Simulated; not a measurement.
**Geometry relaxation, with input and output: NaMg₁₅O₁₆ (part 1 of 3)**

NaMg₁₅O₁₆ (defect cell, 32 atoms in the cell), computed with DFT PBEsol, scalar-relativistic, plane waves, PAW, spin-polarised.

The structure derives from a Materials Project entry. It belongs to a series of runs on one base structure; here: Na_Mg, charge +0, atoms relaxed at the host's cell.

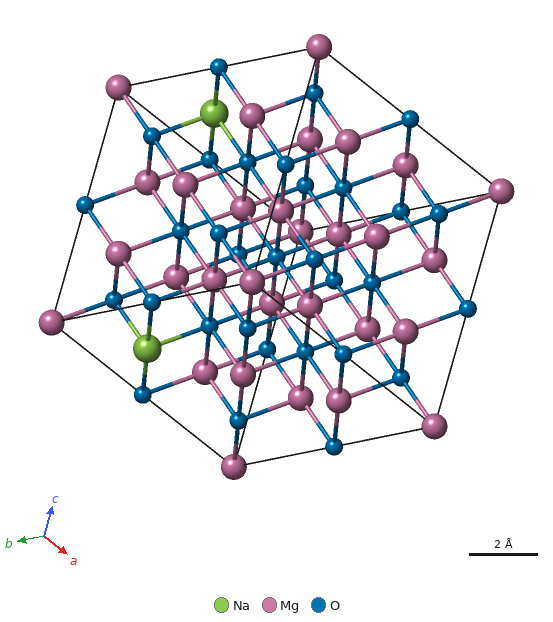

Figure 1. The structure as given in the input (ball-and-stick view of the cell of the calculation, seen at an oblique angle). An atom can appear more than once, as a periodic image. Near neighbours in the periodic cell (some may lie outside the picture): Na has 6 O at 2.11 Å; Mg has 6 O at 2.11 Å; O has 5 Mg at 2.11 Å and 1 Na at 2.11 Å; O has 6 Mg at 2.11 Å.

**The input**
```yaml
crystal:
  lattice:
    - [-4.2140464025, 4.2140464025, -4.2140464025]
    - [4.2140464025, 4.2140464025, 4.2140464025]
    - [4.2140464025, -4.2140464025, -4.2140464025]
  atoms:
    - { symbol: Na, position: [0.25, 0.75, 0.0], spin: 0.143 }
    - { symbol: Mg, position: [0.0, 0.0, 0.0] }
    - { symbol: Mg, position: [0.5, 0.75, 0.75] }
    - { symbol: Mg, position: [0.75, 0.25, 0.0] }
    - { symbol: Mg, position: [0.25, 0.0, 0.75] }
    - { symbol: Mg, position: [0.5, 0.5, 0.0] }
    - { symbol: Mg, position: [0.0, 0.25, 0.75] }
    - { symbol: Mg, position: [0.75, 0.75, 0.5] }
    - { symbol: Mg, position: [0.5, 0.0, 0.5] }
    - { symbol: Mg, position: [0.75, 0.5, 0.75] }
    - { symbol: Mg, position: [0.0, 0.75, 0.25] }
    - { symbol: Mg, position: [0.25, 0.25, 0.5] }
    - { symbol: Mg, position: [0.0, 0.5, 0.5] }
    - { symbol: Mg, position: [0.75, 0.0, 0.25] }
    - { symbol: Mg, position: [0.5, 0.25, 0.25] }
    - { symbol: Mg, position: [0.25, 0.5, 0.25] }
    - { symbol: O, position: [0.25, 0.5, 0.75], spin: 0.143 }
    - { symbol: O, position: [0.0, 0.75, 0.75], spin: 0.143 }
    - { symbol: O, position: [0.5, 0.5, 0.5] }
    - { symbol: O, position: [0.75, 0.0, 0.75] }
    - { symbol: O, position: [0.25, 0.75, 0.5] }
    - { symbol: O, position: [0.5, 0.25, 0.75] }
    - { symbol: O, position: [0.0, 0.0, 0.5] }
    - { symbol: O, position: [0.75, 0.5, 0.25] }
    - { symbol: O, position: [0.5, 0.75, 0.25], spin: 0.143 }
    - { symbol: O, position: [0.75, 0.25, 0.5] }
    - { symbol: O, position: [0.0, 0.5, 0.0], spin: 0.143 }
    - { symbol: O, position: [0.25, 0.0, 0.25], spin: 0.143 }
    - { symbol: O, position: [0.0, 0.25, 0.25] }
    - { symbol: O, position: [0.75, 0.75, 0.0] }
    - { symbol: O, position: [0.5, 0.0, 0.0], spin: 0.143 }
    - { symbol: O, position: [0.25, 0.25, 0.0] }
  host:
    lattice:
      - [0.0, 2.1070232013, 2.1070232013]
      - [2.1070232013, 0.0, 2.1070232013]
      - [2.1070232013, 2.1070232013, 0.0]
    atoms:
      - { symbol: Mg, position: [0.0, 0.0, 0.0] }
      - { symbol: O, position: [0.5, 0.5, 0.5] }
basis:
  ecutwfc: 420
  xc_grid: 2
kpoints:
  mp_grid: { grid: [2, 2, 2], shift: [0.5, 0.5, 0.5] }
hamiltonian:
  xc: pbesol
scf:
  occupations: { method: gaussian, width: 0.02 }
  lower_state_search: "off"
output:
  forces: true
  stress: false
  eigenvalues: true
  populations: true
  charged_corrections:
    defect_position: [0.25, 0.75, 0.0]
    epsilon: [[10.3598, 0.0, 0.0], [0.0, 10.3598, 0.0], [0.0, 0.0, 10.3598]]
  write_density: true
  write_potential: true
  elf: true
  volumetric_format: npy
magnetization:
  spin_polarized: true
relax:
  adjacent_minimum: "off"
  f_tol: 0.03
  max_steps: 40
```

Run as:
```bash
dft run input.yaml --threads 8 --pin off --max-ram 16384MiB --backend cpu --events-out ev --progress --plain --runs-dir out
```

**What the program printed**
```
Engine: dft, aarch64-unknown-linux-gnu
Pseudopotentials: kind: paw
Pseudopotential: Na, paw, valence charge 9, recommended cutoff 420 eV (normal), Na.paw
Pseudopotential: Mg, paw, valence charge 10, recommended cutoff 420 eV (normal), Mg.paw
Pseudopotential: O, paw, valence charge 6, recommended cutoff 420 eV (normal), O.paw
Functional definition: PBEsol
  exchange = pbesol_x
  correlation = pbesol_c
Crystal: 32 atoms, lattice volume = 299.335 Å³
Basis set: ecut = 420 eV, 5895 PW (Γ), exchange–correlation on 100×100×100 points (8 copies of the dense FFT grid, shifted against one another)
Bands: 161, of which v1, the nominal top of the filled ones, is band 128 counted from 1 (127 counted from 0)
Symmetry: 48 space group operations
Space group: Im-3m (ITA 229), of the structure as read, at distance tolerance 6.7e-5 Å
Magnetic group: BNS 229.140 (UNI 1642), of the structure as read, at distance tolerance 6.7e-5 Å
k-points: 2 of 8
Non-local potential: Na, projectors of the file, l = 0: 3, l = 1: 2, l = 2: 1
Non-local potential: Mg, projectors of the file, l = 0: 3, l = 1: 2, l = 2: 1
Non-local potential: O, projectors of the file, l = 0: 2, l = 1: 2, l = 2: 1
PAW form: soft (Blöchl's): semilocal exchange-correlation on the pseudo side does not see the compensation charge
PAW frozen core: Na, regenerated for the run's functional, and the local potential with it (the file was generated under x = pbe(κ = 0.804, μ = 0.2195149727645171), c = pbe(β = 0.06672455060314922))
PAW frozen core: Mg, regenerated for the run's functional, and the local potential with it (the file was generated under x = pbe(κ = 0.804, μ = 0.2195149727645171), c = pbe(β = 0.06672455060314922))
PAW frozen core: O, regenerated for the run's functional, and the local potential with it (the file was generated under x = pbe(κ = 0.804, μ = 0.2195149727645171), c = pbe(β = 0.06672455060314922))
PAW one-centre angular grid: Na, 110 points (default); XC on 64 Gauss nodes
PAW one-centre angular grid: Mg, 110 points (default); XC on 64 Gauss nodes
PAW one-centre angular grid: O, 110 points (default); XC on 64 Gauss nodes
Initial density: superposition of atomic densities (chi_scale 0.1, normalization cell, long waves kept (reshape's long-wave potential 0.01 eV rms))
Starting moments: Σ|m| = 1.001 μB on 7 of 32 sites
Initial wavefunctions: pseudopotential atomic-orbital guess
Functional: x = pbesol(κ = 0.804, μ = 0.12345679012345678), c = pbesol(β = 0.046)
SCF iter   1: F=—  HF=-39174.270933 eV  |F-HF|=—  |Δ(HF+E_count)|=         —  Δρ=3.96e-2 (↑3.63e-2 ↓3.96e-2)  dr2=9.50e0  dr2_m=8.34e-2  M=1.000 μB ∫|m|=1.050 μB  β_m=0.30  ethr=3.10e-3  ⟨swp⟩=5.5  Hψ=2656  notcnv=0  defer=36
preconditioner: auto → Resta (q_TF=auto, 2.656 Å⁻¹)  ε∞=3.3  [insulator: Δε(μ)=0.071 eV  Ē_g=16.362 eV  σ=0.020 eV  W_gap=0.67  n_scr=86 (ndim 8)  ℏωp=24.8 eV  f_vac=0.000  D(μ)=38.57/eV (n_scr^D=554)  ε∞_Penn≈3.3]
spin=Collinear: Resta preconditioning applied to the charge; magnetization (m = ρ↑ − ρ↓) channel mixes plain (no charge-response kernel on spin).
SCF iter   2: F=—  HF=-39172.910752 eV  |F-HF|=—  |Δ(HF+E_count)|=    1.36e0  Δρ=2.62e-2 (↑2.48e-2 ↓2.62e-2)  dr2=4.50e0  dr2_m=3.04e-2  M=1.000 μB ∫|m|=1.042 μB  β_m=0.30  ethr=3.10e-3  ⟨swp⟩=2.0  Hψ=1038  notcnv=0  defer=104
SCF iter   3: F=—  HF=-39172.481002 eV  |F-HF|=—  |Δ(HF+E_count)|=   4.30e-1  Δρ=7.22e-3 (↑7.22e-3 ↓6.49e-3)  dr2=4.16e-1  dr2_m=1.23e-2  M=1.000 μB ∫|m|=1.042 μB  β_m=0.30  ethr=1.76e-3  ⟨swp⟩=2.0  Hψ=1016  notcnv=0  defer=105
SCF iter   4: F=—  HF=-39172.521559 eV  |F-HF|=—  |Δ(HF+E_count)|=   4.06e-2  Δρ=3.81e-3 (↑3.81e-3 ↓3.20e-3)  dr2=6.05e-2  dr2_m=6.54e-3  M=1.000 μB ∫|m|=1.047 μB  β_m=0.30  ethr=1.63e-4  ⟨swp⟩=3.0  Hψ=1222  notcnv=0  defer=106
SCF iter   5: F=—  HF=-39172.512845 eV  |F-HF|=—  |Δ(HF+E_count)|=   8.71e-3  Δρ=1.75e-3 (↑1.72e-3 ↓1.75e-3)  dr2=9.21e-3  dr2_m=3.40e-3  M=1.000 μB ∫|m|=1.052 μB  β_m=0.30  ethr=2.37e-5  ⟨swp⟩=2.0  Hψ=1076  notcnv=0  defer=106
SCF iter   6: F=—  HF=-39172.516270 eV  |F-HF|=—  |Δ(HF+E_count)|=   3.43e-3  Δρ=9.38e-4 (↑8.16e-4 ↓9.38e-4)  dr2=7.09e-4  dr2_m=1.81e-3  M=1.000 μB ∫|m|=1.055 μB  β_m=1.00  ethr=3.61e-6  ⟨swp⟩=2.0  Hψ=1076  notcnv=0  defer=106
SCF iter   7: F=—  HF=-39172.517014 eV  |F-HF|=—  |Δ(HF+E_count)|=   7.44e-4  Δρ=2.40e-4 (↑2.40e-4 ↓2.25e-4)  dr2=1.72e-4  dr2_m=2.61e-5  M=1.000 μB ∫|m|=1.065 μB  β_m=0.30  ethr=2.78e-7  ⟨swp⟩=2.0  Hψ=990  notcnv=0  defer=106
SCF iter   8: F=—  HF=-39172.517280 eV  |F-HF|=—  |Δ(HF+E_count)|=   2.66e-4  Δρ=1.02e-4 (↑1.02e-4 ↓8.54e-5)  dr2=8.92e-6  dr2_m=1.93e-5  M=1.000 μB ∫|m|=1.066 μB  β_m=0.30  ethr=6.75e-8  ⟨swp⟩=2.0  Hψ=1050  notcnv=0  defer=106
Mixer restart at iter 8: flushing history
spin-set hold released at iteration 8 (site moments contracting): the magnetisation degrees of freedom join the quasi-Newton model from the next iteration; the mixer history was flushed
SCF iter   9: F=—  HF=-39172.517393 eV  |F-HF|=—  |Δ(HF+E_count)|=   1.13e-4  Δρ=7.99e-5 (↑7.99e-5 ↓7.18e-5)  dr2=4.17e-6  dr2_m=1.35e-5  M=1.000 μB ∫|m|=1.067 μB  β_m=0.65  ethr=3.50e-9  ⟨swp⟩=15.8  Hψ=6087  notcnv=0
SCF iter  10: F=—  HF=-39172.517516 eV  |F-HF|=—  |Δ(HF+E_count)|=   1.23e-4  Δρ=2.52e-5 (↑2.52e-5 ↓1.95e-5)  dr2=2.18e-6  dr2_m=7.68e-7  M=1.000 μB ∫|m|=1.071 μB  β_m=0.64  ethr=1.63e-9  ⟨swp⟩=10.8  Hψ=5154  notcnv=0
iter 11 did not close the SCF: its close was put off for a magnetic moment that had not settled (scf_convergence_deferred on its scf_iter line)
SCF iter  11: F=-39172.517516 eV  HF=-39172.517516 eV  |F-HF|=2.09e-7  |Δ(HF+E_count)|=   5.90e-8  Δρ=1.41e-5 (↑9.56e-6 ↓1.41e-5)  dr2=4.18e-7  dr2_m=2.97e-7  M=1.000 μB ∫|m|=1.071 μB  β_m=0.71  ethr=8.56e-10  ⟨swp⟩=7.0  Hψ=4000  notcnv=0
SCF iter  12: F=-39172.517516 eV  HF=-39172.517516 eV  |F-HF|=3.58e-8  |Δ(HF+E_count)|=   1.02e-7  Δρ=5.21e-6 (↑4.66e-6 ↓5.21e-6)  dr2=5.71e-8  dr2_m=4.78e-8  M=1.000 μB ∫|m|=1.071 μB  ethr=1.64e-10  ⟨swp⟩=5.0  Hψ=3452  notcnv=0
SCF 1 converged in 12 iterations: F = -39172.517516 eV  dr2 = 5.71e-8
  greatest PAW one-centre occupation: 1.000 electrons in one spin orbital (limit 2), on the Na atom at site 0 (counted from 0), in its partial waves of l = 1
relax step   1: F+E_penalty+E_count = -39172.51751615 eV  Δ(F+E_penalty+E_count) = +0.000e0 eV  max|allowed force component| = 1.620e0 eV/Å  Δτ_max = 0.0000 Å  (12 SCF iters, dr2 threshold 2.25e-5 eV, accepted)
Initial density: handed on by an earlier stage of this run
Starting moments: Σ|m| = 1.001 μB on 7 of 32 sites; this step starts from the density that it was given
Initial wavefunctions: those handed on with the density
iter 1 solved again at ethr=1.56e-5 eV; its pass at ethr=3.10e-3 eV (dr2=3.97e-2 eV) is discarded
SCF iter   1: F=—  HF=-39172.905511 eV  |F-HF|=—  |Δ(HF+E_count)|=         —  Δρ=2.88e-3 (↑1.34e-3 ↓2.88e-3)  dr2=4.08e-2  dr2_m=4.31e-3  M=1.000 μB ∫|m|=1.072 μB  β_m=0.30  ethr=1.56e-5  ⟨swp⟩=2.0  Hψ=1780  notcnv=0  defer=106
preconditioner: auto → Resta (q_TF=auto, 2.656 Å⁻¹)  ε∞=3.3  [insulator: Δε(μ)=0.059 eV  Ē_g=16.388 eV  σ=0.020 eV  W_gap=0.67  n_scr=86 (ndim 8)  ℏωp=24.8 eV  f_vac=0.000  D(μ)=38.58/eV (n_scr^D=554)  ε∞_Penn≈3.3]
spin=Collinear: Resta preconditioning applied to the charge; magnetization (m = ρ↑ − ρ↓) channel mixes plain (no charge-response kernel on spin).
SCF iter   2: F=—  HF=-39172.899430 eV  |F-HF|=—  |Δ(HF+E_count)|=   6.08e-3  Δρ=1.18e-3 (↑1.05e-3 ↓1.18e-3)  dr2=6.03e-3  dr2_m=1.35e-3  M=1.000 μB ∫|m|=1.072 μB  β_m=0.37  ethr=1.56e-5  ⟨swp⟩=2.0  Hψ=710  notcnv=0  defer=106
SCF iter   3: F=—  HF=-39172.899106 eV  |F-HF|=—  |Δ(HF+E_count)|=   3.24e-4  Δρ=6.48e-4 (↑6.48e-4 ↓6.19e-4)  dr2=2.03e-3  dr2_m=4.24e-4  M=1.000 μB ∫|m|=1.072 μB  β_m=0.60  ethr=2.36e-6  ⟨swp⟩=1.5  Hψ=569  notcnv=0  defer=106
SCF iter   4: F=—  HF=-39172.898911 eV  |F-HF|=—  |Δ(HF+E_count)|=   1.95e-4  Δρ=7.30e-5 (↑7.30e-5 ↓5.65e-5)  dr2=2.88e-5  dr2_m=1.76e-6  M=1.000 μB ∫|m|=1.073 μB  β_m=0.67  ethr=7.95e-7  ⟨swp⟩=2.0  Hψ=770  notcnv=0  defer=106
iter 5 did not close the SCF: its close was put off for a magnetic moment that had not settled (scf_convergence_deferred on its scf_iter line)
SCF iter   5: F=-39172.898914 eV  HF=-39172.898915 eV  |F-HF|=4.24e-7  |Δ(HF+E_count)|=   3.38e-6  Δρ=2.91e-5 (↑2.91e-5 ↓2.66e-5)  dr2=4.44e-6  dr2_m=2.73e-7  M=1.000 μB ∫|m|=1.073 μB  β_m=0.73  ethr=1.13e-8  ⟨swp⟩=14.5  Hψ=5720  notcnv=0
SCF iter   6: F=-39172.898915 eV  HF=-39172.898916 eV  |F-HF|=4.85e-7  |Δ(HF+E_count)|=   1.01e-6  Δρ=1.11e-5 (↑8.00e-6 ↓1.11e-5)  dr2=7.60e-7  dr2_m=2.43e-8  M=1.000 μB ∫|m|=1.073 μB  ethr=1.74e-9  ⟨swp⟩=7.0  Hψ=4075  notcnv=0
SCF 2 converged in 6 iterations: F = -39172.898915 eV  dr2 = 7.60e-7
  greatest PAW one-centre occupation: 1.000 electrons in one spin orbital (limit 2), on the Mg atom at site 11 (counted from 0), in its partial waves of l = 0
relax step   2: F+E_penalty+E_count = -39172.89891510 eV  Δ(F+E_penalty+E_count) = -3.814e-1 eV  max|allowed force component| = 8.335e-1 eV/Å  Δτ_max = 0.0478 Å  (6 SCF iters, dr2 threshold 1.00e-4 eV, accepted)
SCF iter   1: F=—  HF=-39173.035547 eV  |F-HF|=—  |Δ(HF+E_count)|=         —  Δρ=2.43e-3 (↑1.28e-3 ↓2.43e-3)  dr2=2.90e-2  dr2_m=3.28e-3  M=1.000 μB ∫|m|=1.074 μB  β_m=0.30  ethr=1.80e-4  ⟨swp⟩=4.5  Hψ=1133  notcnv=0  defer=106
preconditioner: auto → Resta (q_TF=auto, 2.656 Å⁻¹)  ε∞=3.3  [insulator: Δε(μ)=0.051 eV  Ē_g=16.422 eV  σ=0.020 eV  W_gap=0.67  n_scr=86 (ndim 8)  ℏωp=24.8 eV  f_vac=0.000  D(μ)=38.67/eV (n_scr^D=602)  ε∞_Penn≈3.3]
spin=Collinear: Resta preconditioning applied to the charge; magnetization (m = ρ↑ − ρ↓) channel mixes plain (no charge-response kernel on spin).
SCF iter   2: F=—  HF=-39173.031364 eV  |F-HF|=—  |Δ(HF+E_count)|=   4.18e-3  Δρ=1.09e-3 (↑1.03e-3 ↓1.09e-3)  dr2=6.00e-3  dr2_m=1.14e-3  M=1.000 μB ∫|m|=1.073 μB  β_m=0.40  ethr=1.14e-5  ⟨swp⟩=2.0  Hψ=788  notcnv=0  defer=106
SCF iter   3: F=—  HF=-39173.031009 eV  |F-HF|=—  |Δ(HF+E_count)|=   3.55e-4  Δρ=5.79e-4 (↑5.77e-4 ↓5.79e-4)  dr2=1.93e-3  dr2_m=3.49e-4  M=1.000 μB ∫|m|=1.073 μB  β_m=0.58  ethr=2.35e-6  ⟨swp⟩=1.5  Hψ=592  notcnv=0  defer=106
SCF iter   4: F=—  HF=-39173.030807 eV  |F-HF|=—  |Δ(HF+E_count)|=   2.02e-4  Δρ=7.47e-5 (↑7.47e-5 ↓5.26e-5)  dr2=2.32e-5  dr2_m=1.84e-6  M=1.000 μB ∫|m|=1.074 μB  β_m=0.63  ethr=7.58e-7  ⟨swp⟩=2.0  Hψ=771  notcnv=0  defer=106
iter 5 did not close the SCF: its close was put off for a magnetic moment that had not settled (scf_convergence_deferred on its scf_iter line)
SCF iter   5: F=-39173.030811 eV  HF=-39173.030811 eV  |F-HF|=6.27e-8  |Δ(HF+E_count)|=   3.87e-6  Δρ=3.00e-5 (↑3.00e-5 ↓2.97e-5)  dr2=4.91e-6  dr2_m=4.39e-7  M=1.000 μB ∫|m|=1.074 μB  β_m=0.71  ethr=9.10e-9  ⟨swp⟩=14.5  Hψ=5627  notcnv=0
SCF iter   6: F=-39173.030812 eV  HF=-39173.030813 eV  |F-HF|=7.22e-7  |Δ(HF+E_count)|=   1.52e-6  Δρ=1.17e-5 (↑1.17e-5 ↓1.12e-5)  dr2=1.11e-6  dr2_m=1.80e-8  M=1.000 μB ∫|m|=1.074 μB  ethr=1.92e-9  ⟨swp⟩=7.0  Hψ=4081  notcnv=0
SCF 3 converged in 6 iterations: F = -39173.030812 eV  dr2 = 1.11e-6
relax step   3: F+E_penalty+E_count = -39173.03081185 eV  Δ(F+E_penalty+E_count) = -1.319e-1 eV  max|allowed force component| = 2.121e-2 eV/Å  Δτ_max = 0.0518 Å  (6 SCF iters, dr2 threshold 4.34e-5 eV, accepted)
iter 1 solved again at ethr=4.35e-10 eV; its pass at ethr=3.10e-3 eV (dr2=1.11e-6 eV) is discarded
SCF iter   1: F=—  HF=-39173.030813 eV  |F-HF|=—  |Δ(HF+E_count)|=         —  Δρ=1.17e-5 (↑1.17e-5 ↓1.12e-5)  dr2=1.11e-6  dr2_m=1.79e-8  M=1.000 μB ∫|m|=1.074 μB  β_m=0.30  ethr=4.35e-10  ⟨swp⟩=1.0  Hψ=1520  notcnv=0
preconditioner: auto → Resta (q_TF=auto, 2.656 Å⁻¹)  ε∞=3.3  [insulator: Δε(μ)=0.054 eV  Ē_g=16.416 eV  σ=0.020 eV  W_gap=0.67  n_scr=86 (ndim 8)  ℏωp=24.8 eV  f_vac=0.000  D(μ)=38.62/eV (n_scr^D=602)  ε∞_Penn≈3.3]
spin=Collinear: Resta preconditioning applied to the charge; magnetization (m = ρ↑ − ρ↓) channel mixes plain (no charge-response kernel on spin).
SCF iter   2: F=—  HF=-39173.030812 eV  |F-HF|=—  |Δ(HF+E_count)|=   1.52e-7  Δρ=5.56e-6 (↑5.56e-6 ↓4.77e-6)  dr2=1.73e-7  dr2_m=1.25e-8  M=1.000 μB ∫|m|=1.074 μB  β_m=0.38  ethr=4.35e-10  ⟨swp⟩=2.0  Hψ=683  notcnv=0
iter 3 did not close the SCF: its close was put off for a magnetic moment that had not settled (scf_convergence_deferred on its scf_iter line)
SCF iter   3: F=-39173.030812 eV  HF=-39173.030812 eV  |F-HF|=1.78e-8  |Δ(HF+E_count)|=   3.15e-8  Δρ=3.00e-6 (↑3.00e-6 ↓2.85e-6)  dr2=5.64e-8  dr2_m=5.70e-9  M=1.000 μB ∫|m|=1.074 μB  β_m=0.69  ethr=3.92e-11  ⟨swp⟩=6.8  Hψ=3056  notcnv=0
SCF iter   4: F=-39173.030812 eV  HF=-39173.030812 eV  |F-HF|=8.37e-10  |Δ(HF+E_count)|=   2.41e-8  Δρ=4.24e-7 (↑3.39e-7 ↓4.24e-7)  dr2=1.27e-9  dr2_m=7.82e-11  M=1.000 μB ∫|m|=1.074 μB  ethr=2.21e-11  ⟨swp⟩=5.2  Hψ=3508  notcnv=0
SCF 4 converged in 4 iterations: F = -39173.030812 eV  dr2 = 1.27e-9
relax step   4: F+E_penalty+E_count = -39173.03081247 eV  Δ(F+E_penalty+E_count) = -6.250e-7 eV  max|allowed force component| = 2.127e-2 eV/Å  Δτ_max = 0.0000 Å  (4 SCF iters, accepted)
```

Run time: the PBEsol relaxation behind this (32 atoms in its input) took 16 s (wall time) on 8 threads of Arm Neoverse V1, with a peak memory of 1.1 GiB. The machine was shared with other jobs. The program was a development build.
